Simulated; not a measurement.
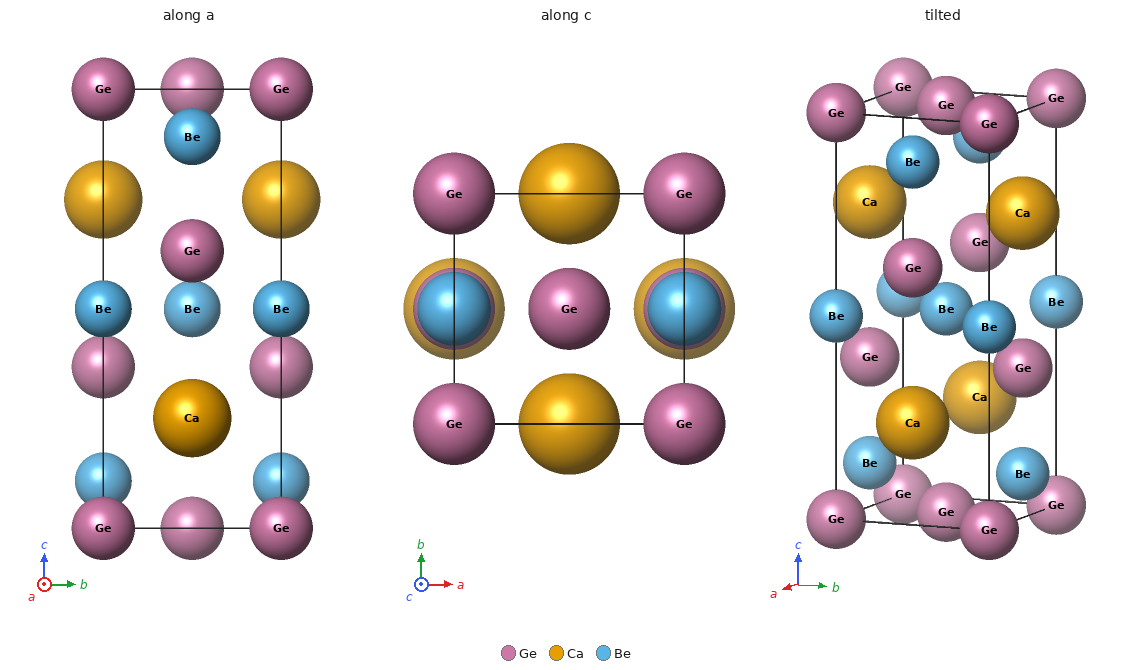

View along the a axis, along the c axis and slightly off an axis, drawn as a spheres-only model. One conventional unit cell is framed, with atoms on its boundary repeated.

> Find the formula by counting the atoms in the cell.

CaBe2Ge2. The cell holds 2 Ca, 4 Be, 4 Ge, counting shared atoms by their share.

> Which of the Bravais lattices applies?

Primitive tetragonal.

> What space-group symmetry does the structure have?

P4/nmm (No. 129), with Ge on 2c, Ca on 2c, Be on 2c, Ge on 2a and Be on 2b.

The picture shows a structure as deposited in the Crystallography Open Database, scaled to 97.7 % of the listed volume; the geometry isn't optimised. It was the input of a calculation with the program.

At this level of theory the cell isn't at rest (force components up to 2.2 eV/Å), so its distances can differ from those at equilibrium, the more so the softer the solid.

The run behind this (10 atoms in its input) took 97 s on one thread (processor not recorded). The program was a development build.
